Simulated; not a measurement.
This input was run:

```
crystal:
  lattice:
    - [1.7284452171, 0.9979183114, 4.6388706988]
    - [-1.7284452171, 0.9979183114, 4.6388706988]
    - [0.0, -1.9958366228, 4.6388706988]
  atoms:
    - { symbol: Na, position: [0.0, 0.0, 0.0] }
    - { symbol: H, position: [0.5, 0.5, 0.5] }
    - { symbol: F, position: [0.41, 0.41, 0.41] }
    - { symbol: F, position: [0.59, 0.59, 0.59] }
kpoints:
  mp_grid: { grid: [8, 8, 8] }
  band_path:
    path:
      - [0.0, 0.0, 0.0]
      - [0.5, 0.5, 0.5]
      - [0.8024819821, 0.1975180179, 0.5]
      - [0.5, -0.1975180179, 0.1975180179]
      - [0.5, 0.0, 0.0]
      - [0.0, 0.0, 0.0]
      - [0.3487590089, -0.3487590089, 0.0]
      - [0.6512409911, 0.0, 0.3487590089]
      - [0.5, 0.0, 0.5]
    npoints: 8
scf:
  occupations: { method: fermi_dirac, width: 0.03 }
hamiltonian:
  xc: pbe
  pseudopotentials: { kind: all_electron, datasets: crystal }
output:
  forces: true
  stress: true
  eigenvalues: true
  efg: { contact_densities: true }
```

What does the calculation give for the electronic structure? The path is Γ–T–H2–H0–L–Γ–S0–S2–F.

The material is gapped. The gap along this path is 6.68 eV and indirect, from the valence-band top at T to the conduction-band bottom at Γ; the smallest direct gap is 6.95 eV, at Γ. Two bands meet at the valence-band top at T: it is doubly degenerate (spin aside). The top valence band spans 0.4 eV and the lowest conduction band 4.9 eV. The direct gaps are 11.81 eV at S0, 10.71 eV at L and 8.44 eV at T.

The atoms aren't at rest in this cell (largest force 2.3 eV/Å), so the relaxed material can differ.

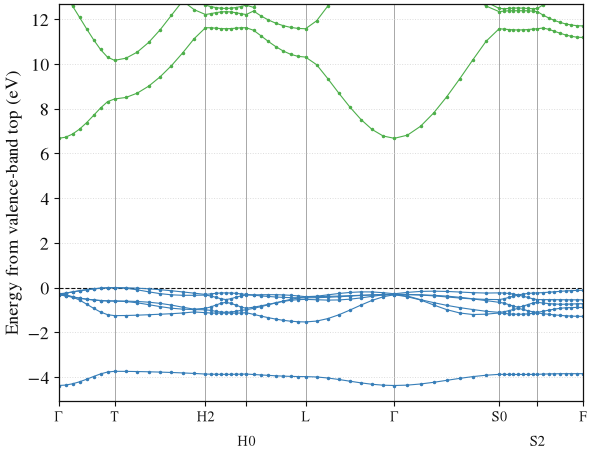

Band structure. Energies are counted from the top of the valence band. The path runs straight from each named point to the next.

Timing: the run behind this (4 atoms in its input) took 26 s (wall time) on one thread (processor not recorded). The program was a development build.
